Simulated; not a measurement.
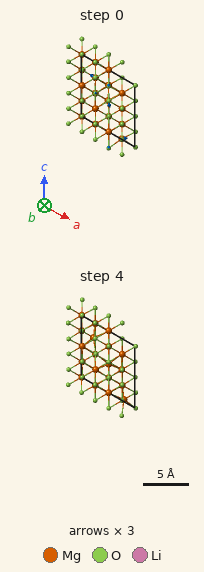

The structure of a defect cell of composition LiMg16O16 before (top) and after (bottom) a relaxation, at one scale. The blue arrows give the displacements, 3 times their true length.

A ball-and-stick model of the cell of the calculation (origin shifted), seen along the b axis.

Atoms near the defect were shaken at random by about 0.05 Å in each direction, so part of the fall in energy undoes that.

These are results of an electronic-structure code, DFT PBE, scalar-relativistic, plane waves, PAW, not measurements.

Input file:
```yaml
crystal:
  lattice:
    - [-4.2535896552, -4.2535896552, 4.2535896552]
    - [4.2535896552, 4.2535896552, 4.2535896552]
    - [-4.2535896552, 4.2535896552, -4.2535896552]
  atoms:
    - { symbol: Mg, position: [0.75, 0.5, 0.75] }
    - { symbol: Mg, position: [0.0, 0.5, 0.5] }
    - { symbol: Mg, position: [0.75, 0.75, 0.5] }
    - { symbol: Mg, position: [0.2458690091, 0.5013259138, 0.2619438972], spin: 0.111 }
    - { symbol: Mg, position: [0.0, 0.75, 0.25] }
    - { symbol: Mg, position: [0.75, 0.0, 0.25] }
    - { symbol: Mg, position: [0.5, 0.5, 0.0] }
    - { symbol: Mg, position: [0.25, 0.75, 0.0] }
    - { symbol: Mg, position: [-0.0033705372, -0.0021072089, 0.0033221524], spin: 0.111 }
    - { symbol: Mg, position: [0.7513981256, 0.2420349063, 0.0005074523], spin: 0.111 }
    - { symbol: Mg, position: [0.5, 0.75, 0.75] }
    - { symbol: Mg, position: [0.25, 0.0, 0.75] }
    - { symbol: Mg, position: [-0.0137041437, 0.2464050021, 0.7490755143], spin: 0.111 }
    - { symbol: Mg, position: [0.5, 0.0, 0.5] }
    - { symbol: Mg, position: [0.25, 0.25, 0.5] }
    - { symbol: Mg, position: [0.5, 0.25, 0.25] }
    - { symbol: O, position: [-0.0007460343, 0.4997181359, -0.0135926199], spin: 0.111 }
    - { symbol: O, position: [0.25, 0.5, 0.75] }
    - { symbol: O, position: [0.0, 0.75, 0.75] }
    - { symbol: O, position: [0.5, 0.5, 0.5] }
    - { symbol: O, position: [0.25, 0.75, 0.5] }
    - { symbol: O, position: [0.0, 0.0, 0.5] }
    - { symbol: O, position: [0.75, 0.5, 0.25] }
    - { symbol: O, position: [0.5, 0.75, 0.25] }
    - { symbol: O, position: [0.25, 0.0, 0.25] }
    - { symbol: O, position: [-0.0010091516, 0.243361489, 0.2408458423], spin: 0.111 }
    - { symbol: O, position: [0.75, 0.75, 0.0] }
    - { symbol: O, position: [0.5, 0.0, 0.0] }
    - { symbol: O, position: [0.247848795, 0.2571409061, 0.0058379031], spin: 0.111 }
    - { symbol: O, position: [0.7457548704, -0.0066856783, 0.7428829171], spin: 0.111 }
    - { symbol: O, position: [0.5, 0.25, 0.75] }
    - { symbol: O, position: [0.75, 0.25, 0.5] }
    - { symbol: Li, position: [0.0003478532, 0.2591703175, 0.0054069296], spin: 0.111 }
  host:
    lattice:
      - [0.0, 2.1267948276, 2.1267948276]
      - [2.1267948276, 0.0, 2.1267948276]
      - [2.1267948276, 2.1267948276, 0.0]
    atoms:
      - { symbol: Mg, position: [0.0, 0.0, 0.0] }
      - { symbol: O, position: [0.5, 0.5, 0.5] }
basis:
  ecutwfc: 420
  xc_grid: 2
kpoints:
  mp_grid: { grid: [2, 2, 2], shift: [0.5, 0.5, 0.5] }
hamiltonian:
  xc: pbe
scf:
  occupations: { method: gaussian, width: 0.02 }
  lower_state_search: "off"
output:
  forces: true
  stress: false
  eigenvalues: true
  populations: true
  charged_corrections:
    defect_position: [0.0, 0.25, 0.0]
    epsilon: [[11.1919, 0.0, 0.0], [0.0, 11.1919, 0.0], [0.0, 0.0, 11.1919]]
  write_density: true
  write_potential: true
  elf: true
  volumetric_format: npy
magnetization:
  spin_polarized: true
relax:
  adjacent_minimum: "off"
  f_tol: 0.03
  max_steps: 40
```

Command:
```bash
dft run input.yaml --threads 8 --pin off --max-ram 16384MiB --backend cpu --events-out ev --progress --plain --runs-dir out
```

**Summarise the run.**

Mg13 moves most: 0.30 Å along [1 0 −3]. By element the largest moves are Mg 0.30 Å, O 0.12 Å, Li 0.06 Å. The cell doesn't change. Among the contacts that change: Mg10–Li33 1.783 → 2.100 Å, Mg13–Li33 1.825 → 2.100 Å, Mg13–O17 2.036 → 2.262 Å, Mg9–O26 2.045 → 2.263 Å. Bond angles that change, for instance: O17–Mg13–O30 95.7° → 80.8°, O17–Mg10–O26 91.6° → 80.8°, O27–Mg9–O29 178.9° → 168.4°. The energy falls by 2.729 eV per cell of the calculation in 3 accepted moves (4 points after the start). The largest force component goes from 3.6 to 0.02 eV/Å. 1 step only repeated the SCF at the same geometry.

Limits of the set-up: the k-point mesh may be coarse for a cell with partly filled bands; the periodic images lie only 7.4 Å apart, so the values are limited by the cell's size.

Run time: the PBE relaxation behind this (33 atoms in its input) took 49 s (wall time) on 8 threads of Arm Neoverse V2, with a peak memory of 1.9 GiB. The machine was shared with other jobs. The program was a development build.
